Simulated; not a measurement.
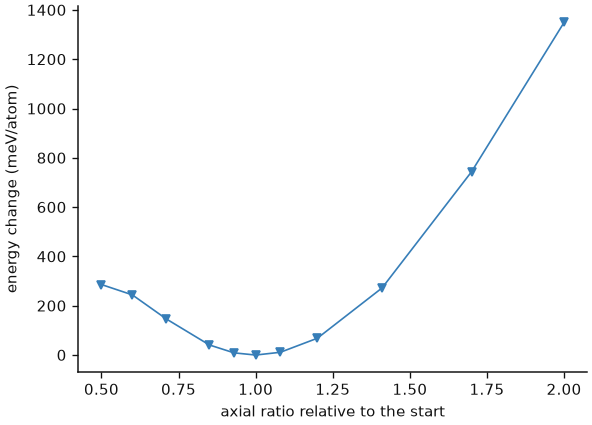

The figure shows the energy change against relative axial ratio.

Method: deformation of a crystal at fixed volume, lengths along the axis scaled against those across it, fractional coordinates fixed, by plane-wave density functional theory with PAW datasets, free energies less that of the undisturbed cell, pressure positive in compression; scalar-relativistic. Level: PBE, no spin polarisation.

Q: For which of these solids was it computed?
A. LiCl, Fm-3m (No. 225), 16.9 Å³/atom, path trigonal
B. Pb, Fm-3m (No. 225), 30.1 Å³/atom, path tetragonal
C. MgI₂, P-3m1 (No. 164), 34.2 Å³/atom, path axial

A: A, LiCl: energy change from 0 meV/atom to 1349 meV/atom. The others give: Pb, energy change from 0 meV/atom to 261 meV/atom; MgI₂, energy change from 0 meV/atom to 178 meV/atom.

For LiCl, limits of the calculation: gap closes along the scan on a mesh chosen for the insulator; reference crystal is not relaxed.

For MgI₂, limits of the calculation: reference crystal is not relaxed; the atomic fractions, and in a volume scan the shape, are frozen while scaling, which makes layered, chain and framework solids too stiff.

For Pb, limits of the calculation: reference crystal is not relaxed.

Run times: 33 of the runs behind this (PBE single point) took 0.6 to 9.2 s of wall time each (median 5.3 s), on one thread of Arm Neoverse V1 or Arm Neoverse V2. Launch command: `dft run input.yaml --threads 1 --pin off --max-ram 2560MiB --backend cpu --events-out ev --progress --plain --runs-dir out`. The hosts were shared, and the program was a development build.
